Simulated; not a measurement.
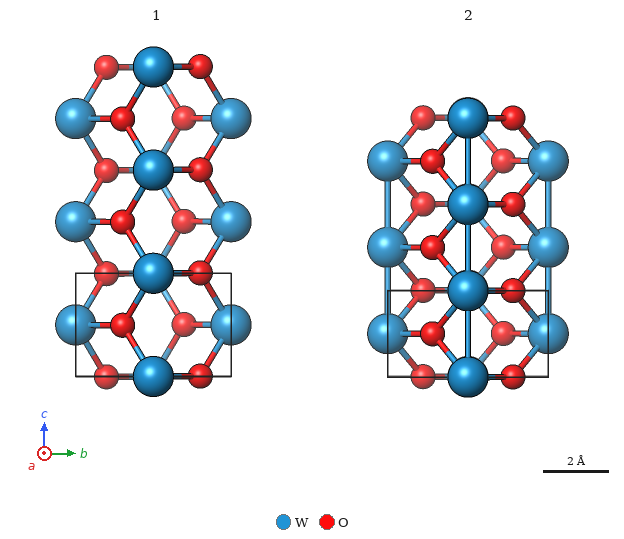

Two geometries of crystalline WO₂ (built on the database_14 type) (coarse preliminary run), drawn at one scale. One is the start of a relaxation, the other its converged end. The picture is a ball-and-stick view of the cell of the calculation, reduced to other axes, repeated 1 × 1 × 3 with one cell outlined, seen along the a axis. Lengths and directions refer to the drawn axes.

All numbers below come from an electronic-structure code, DFT PBE, scalar-relativistic, plane waves, PAW. Set-up: plane-wave cutoff 420 eV; k-point mesh 6 × 4 × 4; occupations gaussian; smearing width 0.1 eV; no spin polarisation; cell and atoms relaxed; force threshold 0.04 eV/Å; at most 70 steps.

**Which one is relaxed?**

Structure 2 is the relaxed one. Case: structure listed in a database for this formula (P2_1/c, No. 14). The largest moves relative to the cell, 0.14 Å, are those of O atoms. W stays in place. The volume changes by −9.9 %, with a 4.805 → 5.009 Å (+4.3 %), b 4.837 → 5.000 Å (+3.4 %), c 3.213 → 2.687 Å (−16.4 %), β 89.6° → 90.0°. Among the contacts that change: W–W 3.213 → 2.687 Å, O–W 2.125 → 2.056 Å, O–W 2.039 → 1.983 Å, O–W 2.097 → 2.055 Å. Bond angles that change, for instance: W–O–W 99.1° → 81.6°, O–W–O 99.1° → 81.6°, O–W–O 80.9° → 98.4°. The space group (tolerance 0.01 Å) goes from P2_1/c (No. 14) to P4_2/mnm (No. 136). Over 6 accepted moves (8 points after the start) the energy falls by 299 meV per atom. The largest force component goes from 0.29 to 0.00017 eV/Å. Pressure: −18.80 GPa at the start and 0.01 GPa at the end. At 2 points the geometry stayed and the basis and grid were re-selected for the new cell (energy shift of 0.7 meV per atom at most each time). Cost: 61 s on 1 thread of Intel(R) Xeon(R) Platinum 8259CL CPU @ 2.50GHz (Skylake/Cascade Lake), on a shared host, peak memory 0.46 GiB.
